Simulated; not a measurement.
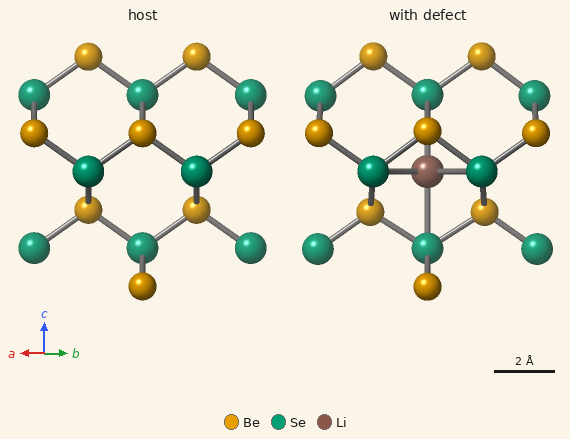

Left: perfect BeSe. Right: the same region with one point defect, after relaxing the atoms in a supercell of 32 sites. Style: ball-and-stick. Shown: the atoms within 4.6 Å of one point, in a slice 5.0 Å thick across the line of sight, along [110].

Theory: DFT PBEsol, scalar-relativistic, plane waves, PAW. Set-up: plane-wave cutoff 420 eV; k-point mesh 2 × 2 × 2; occupations gaussian; smearing width 0.01 eV; mesh shifted by (0.5, 0.5, 0.5); collinear spin. The cell is small and the k-mesh coarse, so the numbers are rough. The axes drawn are those of the host's conventional cell.

Which defect is it?

An extra lithium atom is put between the host's atoms (an interstitial).

The charge state of the cell is 0.

What does the relaxation do around it?

The Li atom starts with 4 Be at 2.22 Å, 6 Se at 2.56 Å around its place and ends with 4 Be at 2.35 Å, 6 Se at 2.57 Å. Of the host's atoms, a beryllium atom moves furthest from its site, by 0.12 Å. Relaxing the atoms from the host's sites lowers the energy by 0.29 eV. At a tolerance of 0.02 Å the relaxed supercell has space group I-43m.

Wall-clock times, where recorded: PBEsol single point (32 atoms), 10 s on 4 threads of Arm Neoverse V1; PBEsol relaxation (33 atoms), 86 s on 4 threads of Arm Neoverse V2. This isn't a like-for-like benchmark. The machines were shared, so the times are rough. The program was a development build.
